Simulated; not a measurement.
## Run report: NaBH4, band-structure calculation

- system: NaBH4 (12 atoms in the cell)
- method: DFT, r2SCAN+rVV10, plane waves, PAW, no spin polarisation

The structure derives from a Materials Project entry. The geometry comes from this level: r2scan-rvv10. Figures and captions count atoms from 1; the log counts them from 0 in places.

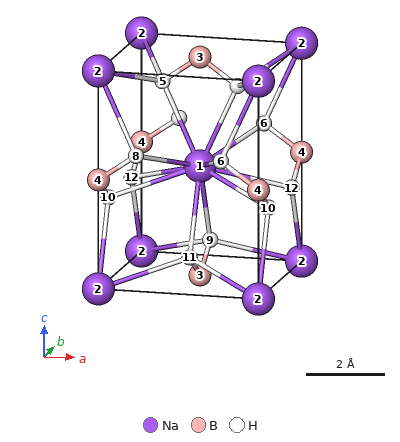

Figure 1. The input geometry (ball-and-stick view of the cell of the calculation, seen slightly off an axis; atoms are numbered from 1 in the order of the input).

**Input file**
```yaml
crystal:
  lattice:
    - [4.260463215, 0.0, 0.0]
    - [0.0, 4.260463215, 0.0]
    - [0.0, 0.0, 5.7660033732]
  atoms:
    - { symbol: Na, position: [0.5, 0.5, 0.5] }
    - { symbol: Na, position: [0.0, 0.0, 0.0] }
    - { symbol: B, position: [0.5, 0.5, 0.0] }
    - { symbol: B, position: [0.0, 0.0, 0.5] }
    - { symbol: H, position: [0.2655190681, 0.500807329, 0.8787786994] }
    - { symbol: H, position: [0.7655190681, 0.999192671, 0.6212213006] }
    - { symbol: H, position: [0.7344809319, 0.499192671, 0.8787786994] }
    - { symbol: H, position: [0.2344809319, 0.000807329, 0.6212213006] }
    - { symbol: H, position: [0.500807329, 0.7344809319, 0.1212213006] }
    - { symbol: H, position: [0.999192671, 0.2344809319, 0.3787786994] }
    - { symbol: H, position: [0.499192671, 0.2655190681, 0.1212213006] }
    - { symbol: H, position: [0.000807329, 0.7655190681, 0.3787786994] }
kpoints:
  mp_grid: { grid: [6, 6, 6] }
  band_path:
    path:
      - [0.0, 0.0, 0.0]
      - [0.0, 0.5, 0.0]
      - [0.5, 0.5, 0.0]
      - [0.0, 0.0, 0.5]
      - [0.0, 0.5, 0.5]
      - [0.5, 0.5, 0.5]
    npoints: 1
hamiltonian:
  xc: r2scan
  dispersion: rvv10
scf:
  occupations: { method: fermi_dirac, width: 0.03 }
  n_extra_bands: 7
output:
  forces: true
  stress: true
  eigenvalues: true
  write_density: true
  write_potential: true
  elf: true
  volumetric_format: npy
```

Launched with:
```bash
dft run input.yaml --threads 4 --pin off --max-ram 4608MiB --backend cpu --events-out ev --progress --plain --runs-dir out
```

**Log**
```
scf.n_extra_bands = 7 over 16 filled bands (N_el = 32.0): the run solves 23 bands
Engine: dft, x86_64-unknown-linux-gnu
Pseudopotentials: kind: paw
Pseudopotential: Na, paw, valence charge 9, recommended cutoff 500 eV (meta_gga), Na.paw
Pseudopotential: B, paw, valence charge 3, recommended cutoff 500 eV (meta_gga), B.paw
Pseudopotential: H, paw, valence charge 1, recommended cutoff 500 eV (meta_gga), H.paw
Functional definition: r2SCAN+rVV10
  parameter k0 = 0.174
  parameter k1 = 0.065
  parameter a1 = 4.9479
  exchange = r2scan_x(k0 = k0, k1 = k1, a1 = a1)
  correlation = r2scan_c + rvv10(11.95, 0.0093)
Crystal: 12 atoms, lattice volume = 104.662 Å³
Basis set: ecut = 500 eV, 2653 PW (Γ), exchange–correlation on 144×144×192 points (64 copies of the dense FFT grid, shifted against one another)
Bands: 23, of which v1, the nominal top of the filled ones, is band 16 counted from 1 (15 counted from 0)
Symmetry: 8 space group operations
Space group: P-421c (ITA 114), of the structure as read, at distance tolerance 4.7e-5 Å
k-points: 40 of 216 (time reversal used)
Non-local potential: Na, projectors of the file, l = 0: 3, l = 1: 2, l = 2: 1
Non-local potential: B, projectors of the file, l = 0: 2, l = 1: 2, l = 2: 1
Non-local potential: H, projectors of the file, l = 0: 2, l = 1: 1
PAW form: soft (Blöchl's): semilocal exchange-correlation on the pseudo side does not see the compensation charge
rVV10 density: all electrons in the spheres
PAW frozen core: Na, regenerated for the run's functional (the file was generated under x = pbe(κ = 0.804, μ = 0.2195149727645171), c = pbe(β = 0.06672455060314922))
PAW frozen core: B, regenerated for the run's functional (the file was generated under x = pbe(κ = 0.804, μ = 0.2195149727645171), c = pbe(β = 0.06672455060314922))
PAW one-centre angular grid: Na, 302 points (default); XC on 339 of its mesh's 2595 points in the sphere
PAW one-centre angular grid: B, 302 points (default); XC on 160 Gauss nodes
PAW one-centre angular grid: H, 302 points (default); XC on 160 Gauss nodes
Initial density: superposition of atomic densities (neutral atoms: chi_scale 0, normalization atom), corrected by the library's trained network
Initial wavefunctions: pseudopotential atomic-orbital guess
Functional: x = r2scan, c = r2scan + rvv10(b = 11.95, C = 0.0093); τ floored in thin density (d = 2e-4 eV/Å³)
SCF iter   1: F=—  HF=-3421.298151 eV  |F-HF|=—  |Δ(HF+E_count)|=         —  Δρ=6.31e-3  dr2=2.97e-2  dr2_τ=3.41e-1  ethr=1.77e-3  ⟨swp⟩=6.4  Hψ=4525  notcnv=0
preconditioner: auto → Resta (q_TF=auto, 2.239 Å⁻¹)  ε∞=2.5  [insulator: Δε(μ)=6.609 eV  Ē_g=11.733 eV  σ=0.030 eV  W_gap=1.00  n_scr=20 (ndim 8)  ℏωp=14.5 eV  f_vac=0.003  D(μ)=0.00/eV (n_scr^D=0)  ε∞_Penn≈2.5]
SCF iter   2: F=—  HF=-3421.122688 eV  |F-HF|=—  |Δ(HF+E_count)|=   1.75e-1  Δρ=2.43e-3  dr2=5.02e-3  dr2_τ=4.67e-4  ethr=9.27e-5  ⟨swp⟩=2.5  Hψ=2081  notcnv=0  defer=63
SCF iter   3: F=—  HF=-3421.122036 eV  |F-HF|=—  |Δ(HF+E_count)|=   6.52e-4  Δρ=5.56e-4  dr2=1.74e-4  dr2_τ=5.22e-5  ethr=1.57e-5  ⟨swp⟩=3.0  Hψ=1714  notcnv=0  defer=63
SCF iter   4: F=—  HF=-3421.122078 eV  |F-HF|=—  |Δ(HF+E_count)|=   4.26e-5  Δρ=2.40e-4  dr2=2.50e-5  dr2_τ=3.15e-6  ethr=5.43e-7  ⟨swp⟩=2.0  Hψ=1170  notcnv=0  defer=63
SCF iter   5: F=—  HF=-3421.122095 eV  |F-HF|=—  |Δ(HF+E_count)|=   1.69e-5  Δρ=4.10e-5  dr2=8.70e-7  dr2_τ=5.62e-8  ethr=7.80e-8  ⟨swp⟩=2.0  Hψ=1179  notcnv=0  defer=63
SCF iter   6: F=-3421.122096 eV  HF=-3421.122096 eV  |F-HF|=1.18e-8  |Δ(HF+E_count)|=   6.15e-7  Δρ=6.14e-6  dr2=2.28e-8  dr2_τ=4.45e-10  ethr=3.13e-10  ⟨swp⟩=13.2  Hψ=6300  notcnv=0
SCF 1 converged in 6 iterations: F = -3421.122096 eV  dr2 = 2.28e-8
  greatest PAW one-centre occupation: 1.000 electrons in one spin orbital (limit 2), on the Na atom at site 1 (counted from 0), in its partial waves of l = 0
```

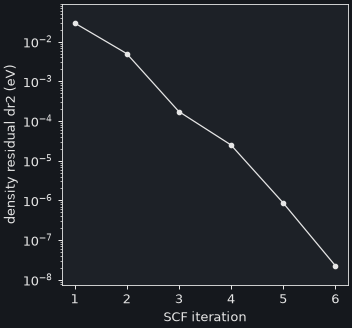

Figure 2. Convergence of the self-consistent field: density residual dr2 against the SCF iteration. The residual falls at every step.

```
NSCF: frozen V_eff on 6 k-points
SCF converged after 6 iterations
Free energy (F): -3421.122096 eV
Harris-Foulkes:  -3421.122096 eV  (|F-HF|=1.18e-8)
Internal energy: -3421.122096 eV  (E = F + TS)
E sigma→0 (E₀):  -3421.122096 eV
Fermi energy:    2.330978 eV
--- Per-component energies (eV) ---
  E_band       = -540.306054
  E_kinetic    = 454.819104
  E_local      = -2964.204789  (includes V_loc(G=0)·N_el)
  E_nonlocal   = 267.105372
  E_hartree    = 1049.011497
  E_xc         = -210.127686
  E_vxc        = -297.738813  (∫ρ·V_xc dr)
  E_paw        = -700.447784  (= ΣΔE_a)
  E_vpaw       = -117.730318  (= ΣTr[D̂ρ^β])
  E_aug_tail   = -0.002269  (compensation charges beyond the density's cutoff)
  E_vtau       = 19.422746  (kinetic-family band-sum trace: ∫τ·v_τ [+ j·A + Jᵃ·Aᵃ] dr)
  E_ewald      = -1317.186122
  E_core_change = -0.089419  (= ΣΔE_core)
  E_smearing   = -0.000000  (= −TS)
  E_closure    = 0.000000  (closes the sum)
  Σ components = -3421.122096   (vs F -3421.122096, Δ=0.00e0)
--- Forces (eV/Å), atoms counted from 1 ---
  atom   1  Na     0.00000000    -0.00000000     0.00000000
  atom   2  Na    -0.00000000     0.00000000     0.00000000
  atom   3  B     -0.00000000     0.00000000     0.00000000
  atom   4  B      0.00000000    -0.00000000     0.00000000
  atom   5  H     -0.00081010    -0.00051933    -0.00453390
  atom   6  H     -0.00081010     0.00051933     0.00453390
  atom   7  H      0.00081010     0.00051933    -0.00453390
  atom   8  H      0.00081010    -0.00051933     0.00453390
  atom   9  H     -0.00051933     0.00081010     0.00453390
  atom  10  H      0.00051933     0.00081010    -0.00453390
  atom  11  H      0.00051933    -0.00081010     0.00453390
  atom  12  H     -0.00051933    -0.00081010    -0.00453390
  max |Σ_I F_I| component: 8.67e-19 eV/Å
--- Stress (GPa, compression-positive) ---
       -0.005082       0.000000       0.000000
        0.000000      -0.005082       0.000000
        0.000000      -0.000000       0.027062
  P = ⅓ Tr σ = 0.0056 GPa (0.056 kbar)
--- Band table (eV; the first three rows and the last of 40) ---
  k-point 0: bands = ["-52.3304", "-52.3299", "-22.7505", "-22.7505", "-22.7460", "-22.7449", "-22.7449", "-22.7332", "-8.6654", "-7.2655", "-3.5375", "-2.0935", "-2.0935", "-1.5996", "-1.0553", "-1.0553", "5.8052", "6.4823", "6.7996", "8.3979", "8.3979", "8.6483", "10.0519"]
  k-point 1: bands = ["-52.3304", "-52.3299", "-22.7501", "-22.7501", "-22.7453", "-22.7453", "-22.7453", "-22.7341", "-8.5905", "-7.3897", "-3.3923", "-2.0685", "-2.0685", "-1.7268", "-1.0927", "-1.0927", "5.7017", "6.8575", "6.8979", "8.0494", "8.4918", "8.4918", "10.7848"]
  k-point 2: bands = ["-52.3303", "-52.3300", "-22.7491", "-22.7491", "-22.7463", "-22.7463", "-22.7431", "-22.7367", "-8.3766", "-7.6952", "-3.0190", "-2.0709", "-2.0122", "-2.0122", "-1.1735", "-1.1735", "5.7498", "6.6581", "7.5446", "7.8923", "8.7065", "8.7065", "10.3323"]
  k-point 39: bands = ["-52.3300", "-52.3300", "-22.7528", "-22.7528", "-22.7528", "-22.7528", "-22.7389", "-22.7389", "-7.2680", "-7.2680", "-2.9911", "-2.9911", "-2.9911", "-2.9911", "-2.0324", "-2.0324", "7.9784", "7.9784", "7.9784", "7.9784", "8.0017", "8.0017", "11.0688"]
```

**File bands.tsv**
```
# k_distance	band_0	band_1	band_2	band_3	band_4	band_5	band_6	band_7	band_8	band_9	band_10	band_11	band_12	band_13	band_14	band_15	band_16	band_17	band_18	band_19	band_20	band_21	band_22
# fermi_ev = 2.330978
# lock_threshold_ev = 1e-6
# [0, 0, 0] at k_distance = 0.000000
# [0, 0.5, 0] at k_distance = 0.737383
# [0.5, 0.5, 0] at k_distance = 1.474766
# [0, 0, 0.5] at k_distance = 2.651340
# [0, 0.5, 0.5] at k_distance = 3.388722
# [0.5, 0.5, 0.5] at k_distance = 4.126105
# levels_relative_to = fermi_ev
# free_energy_ev = -3421.122096
# largest_residual_norms_ev = 6.129e-4 5.739e-4 5.813e-4 6.108e-4 6.314e-4 7.163e-4 5.587e-4 6.363e-4 7.952e-4 8.687e-4 9.174e-4 9.944e-4 1.127e-3 1.254e-3 7.920e-4 9.699e-4 6.200e-4 1.114e-3 1.259e-3 1.339e-3 1.316e-3 7.349e-4 2.298e-3
0.000000	-54.661366	-54.660872	-25.081497	-25.081497	-25.077026	-25.075871	-25.075871	-25.064151	-10.996370	-9.596513	-5.868476	-4.424479	-4.424479	-3.930529	-3.386238	-3.386238	3.474234	4.151273	4.468619	6.066903	6.066903	6.317320	7.720895
0.737383	-54.661038	-54.661038	-25.085061	-25.085061	-25.077803	-25.077803	-25.070027	-25.070027	-10.022154	-10.022154	-5.389531	-5.389531	-4.561764	-4.561764	-3.894032	-3.894032	4.758652	4.758652	5.300800	5.300800	7.211709	7.211709	7.927931
1.474766	-54.660954	-54.660954	-25.087997	-25.087997	-25.079579	-25.079579	-25.069516	-25.069516	-9.641997	-9.641997	-5.884473	-5.884473	-4.588871	-4.588871	-4.191108	-4.191108	3.489497	3.489497	4.602477	4.602477	8.451018	8.451018	10.284506
2.651340	-54.661125	-54.661125	-25.079001	-25.079001	-25.078327	-25.078327	-25.071013	-25.071013	-10.388330	-10.388330	-4.870073	-4.870073	-4.310860	-4.310860	-3.548967	-3.548967	3.764916	3.764916	5.725246	5.725246	6.503468	6.503468	7.919748
3.388722	-54.661034	-54.661034	-25.087689	-25.087689	-25.077783	-25.077783	-25.067745	-25.067745	-9.944630	-9.944630	-5.987526	-5.987526	-3.982867	-3.982867	-3.889633	-3.889633	3.942481	3.942481	6.462346	6.462346	6.714208	6.714208	8.234976
4.126105	-54.660952	-54.660952	-25.083762	-25.083762	-25.083762	-25.083762	-25.069884	-25.069884	-9.598998	-9.598998	-5.322040	-5.322040	-5.322040	-5.322040	-4.363387	-4.363387	5.647431	5.647431	5.647431	5.647431	5.670733	5.670733	8.737787
```

**File rho_z.tsv**
```
# z_ang	rho[e/angstrom^3]
# format = dft-planar-average/11
# lattice	4.260463215	0.000000000	0.000000000
# lattice	0.000000000	4.260463215	0.000000000
# lattice	0.000000000	0.000000000	5.766003373
# sites	12
# site	11	2.130231607	2.130231607	2.883001687
# site	11	0.000000000	0.000000000	0.000000000
# site	5	2.130231607	2.130231607	0.000000000
# site	5	0.000000000	0.000000000	2.883001687
# site	1	1.131234223	2.133671203	5.067040945
# site	1	3.261465830	4.257023619	3.581964115
# site	1	3.129228992	2.126792012	5.067040945
# site	1	0.998997385	0.003439596	3.581964115
# site	1	2.133671203	3.129228992	0.698962428
# site	1	4.257023619	0.998997385	2.184039258
# site	1	2.126792012	1.131234223	0.698962428
# site	1	0.003439596	3.261465830	2.184039258
0.000000	7.887043e-1
0.120125	7.424222e-1
0.240250	6.207510e-1
0.360375	4.696055e-1
0.480500	3.418796e-1
0.600625	2.636111e-1
0.720750	2.177436e-1
0.840875	1.769749e-1
0.961001	1.381714e-1
1.081126	1.076140e-1
1.201251	8.646037e-2
1.321376	7.425115e-2
1.441501	7.024152e-2
1.561626	7.425115e-2
1.681751	8.646037e-2
1.801876	1.076140e-1
1.922001	1.381714e-1
2.042126	1.769749e-1
2.162251	2.177436e-1
2.282376	2.636111e-1
2.402501	3.418796e-1
2.522626	4.696055e-1
2.642752	6.207510e-1
2.762877	7.424222e-1
2.883002	7.887043e-1
3.003127	7.424222e-1
3.123252	6.207510e-1
3.243377	4.696055e-1
3.363502	3.418796e-1
3.483627	2.636111e-1
3.603752	2.177436e-1
3.723877	1.769749e-1
3.844002	1.381714e-1
3.964127	1.076140e-1
4.084252	8.646037e-2
4.204377	7.425115e-2
4.324503	7.024152e-2
4.444628	7.425115e-2
4.564753	8.646037e-2
4.684878	1.076140e-1
4.805003	1.381714e-1
4.925128	1.769749e-1
5.045253	2.177436e-1
5.165378	2.636111e-1
5.285503	3.418796e-1
5.405628	4.696055e-1
5.525753	6.207510e-1
5.645878	7.424222e-1
```

**File v_z.tsv**
```
# z_ang	v_es[eV]	v_tot[eV]
# format = dft-planar-average/11
# xc	r2scan
# density_cutoff_ev	2500
# datasets	Na=:simpson_from_first_knot:soft:shift=0	B=:simpson_from_first_knot:soft:shift=0	H=:simpson_from_first_knot:soft
# lattice	4.260463215	0.000000000	0.000000000
# lattice	0.000000000	4.260463215	0.000000000
# lattice	0.000000000	0.000000000	5.766003373
# sites	12
# site	11	2.130231607	2.130231607	2.883001687
# site	11	0.000000000	0.000000000	0.000000000
# site	5	2.130231607	2.130231607	0.000000000
# site	5	0.000000000	0.000000000	2.883001687
# site	1	1.131234223	2.133671203	5.067040945
# site	1	3.261465830	4.257023619	3.581964115
# site	1	3.129228992	2.126792012	5.067040945
# site	1	0.998997385	0.003439596	3.581964115
# site	1	2.133671203	3.129228992	0.698962428
# site	1	4.257023619	0.998997385	2.184039258
# site	1	2.126792012	1.131234223	0.698962428
# site	1	0.003439596	3.261465830	2.184039258
0.000000	-4.596618e0	-1.454062e1
0.120125	-4.246352e0	-1.415242e1
0.240250	-3.239803e0	-1.304781e1
0.360375	-2.061265e0	-1.169224e1
0.480500	-1.020728e0	-1.038550e1
0.600625	-1.357536e-1	-9.101292e0
0.720750	7.148447e-1	-7.739077e0
0.840875	1.776778e0	-6.254784e0
0.961001	2.942161e0	-4.765344e0
1.081126	3.975918e0	-3.225840e0
1.201251	4.546323e0	-2.084367e0
1.321376	4.807919e0	-1.578948e0
1.441501	4.907324e0	-1.464437e0
1.561626	4.807919e0	-1.578948e0
1.681751	4.546323e0	-2.084367e0
1.801876	3.975918e0	-3.225840e0
1.922001	2.942161e0	-4.765344e0
2.042126	1.776778e0	-6.254784e0
2.162251	7.148447e-1	-7.739077e0
2.282376	-1.357536e-1	-9.101292e0
2.402501	-1.020728e0	-1.038550e1
2.522626	-2.061265e0	-1.169224e1
2.642752	-3.239803e0	-1.304781e1
2.762877	-4.246352e0	-1.415242e1
2.883002	-4.596618e0	-1.454062e1
3.003127	-4.246352e0	-1.415242e1
3.123252	-3.239803e0	-1.304781e1
3.243377	-2.061265e0	-1.169224e1
3.363502	-1.020728e0	-1.038550e1
3.483627	-1.357536e-1	-9.101292e0
3.603752	7.148447e-1	-7.739077e0
3.723877	1.776778e0	-6.254784e0
3.844002	2.942161e0	-4.765344e0
3.964127	3.975918e0	-3.225840e0
4.084252	4.546323e0	-2.084367e0
4.204377	4.807919e0	-1.578948e0
4.324503	4.907324e0	-1.464437e0
4.444628	4.807919e0	-1.578948e0
4.564753	4.546323e0	-2.084367e0
4.684878	3.975918e0	-3.225840e0
4.805003	2.942161e0	-4.765344e0
4.925128	1.776778e0	-6.254784e0
5.045253	7.148447e-1	-7.739077e0
5.165378	-1.357536e-1	-9.101292e0
5.285503	-1.020728e0	-1.038550e1
5.405628	-2.061265e0	-1.169224e1
5.525753	-3.239803e0	-1.304781e1
5.645878	-4.246352e0	-1.415242e1
```

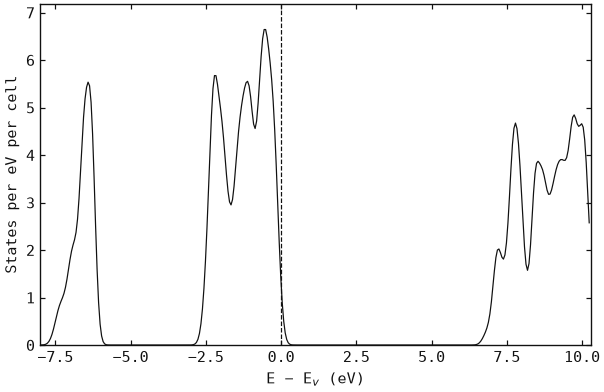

Figure 3. Density of states (the curve is built from the levels of the k mesh with Gaussians 0.3 eV wide, which also blur the band edges), with energies from the valence-band top. There is a gap of 6.76 eV on the k-point mesh. Small ripples come from the finite k-point mesh.

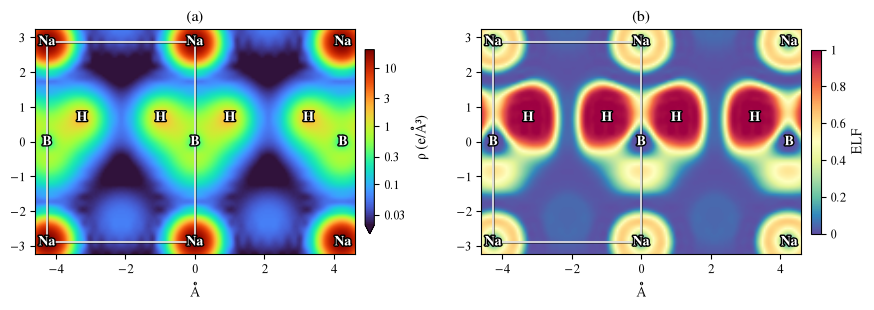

Figure 4. (a) valence pseudo-density; (b) ELF on the (100) plane of the conventional cell. Na–H (2.40 Å): ρ at the midpoint is about 0.07 e/Å³; the ELF climbs to about 1 towards the hydrogen. Away from the nuclei the density in this plane falls to 0.01 e/Å³ at its lowest. The strong features right at Na lie inside the PAW spheres (semicore, d or f shells) and say nothing about bonding. In a PAW calculation such maps are meaningful between the atoms, not at the nuclei.

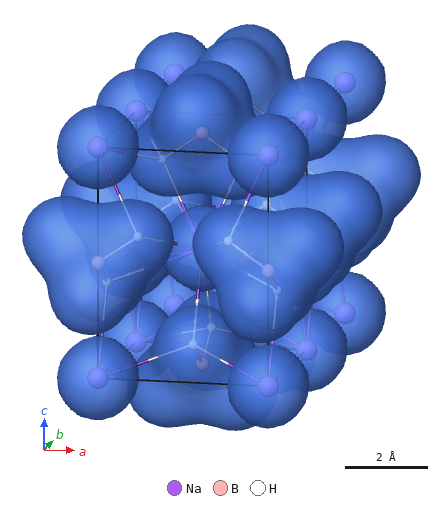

Figure 5. Isosurface of the valence pseudo-density at 0.1 e/Å³ (blue), seen slightly off an axis. Sticks mark near contacts. The outline is the cell set on symmetry axes. At this value the density breaks into separate islands; it holds about 90 % of the electrons treated as valence (semicore included). It is pinched off along the Na–H (2.40 Å) and Na–H (2.51 Å) contacts. On the grid the lowest density along these lines, outside the cores, is 1 e/Å³ (B–H, 1.22 Å), 0.06 e/Å³ (Na–H, 2.40 Å) and 0.05 e/Å³ (Na–H, 2.51 Å).

**Key numbers**

| quantity | value |
| --- | --- |
| outcome | converged |
| space group (tolerance 0.01 Å) | P4₂/nmc (137) |
| electrons treated | 32 |
| free energy | −3421.1221 eV |
| Fermi energy | 2.331 eV |
| gap on the k-point mesh | 6.76 eV |
| pressure | 0.01 GPa |
| largest force (length of the vector) | 0.005 eV/Å |
| hardware | 4 threads of INTEL XEON PLATINUM @ 2.10GHz (Emerald Rapids), 24 GiB of memory available, shared host |
| wall time | 5.8 s (CPU time 21 s) |
| peak memory | 0.67 GiB |
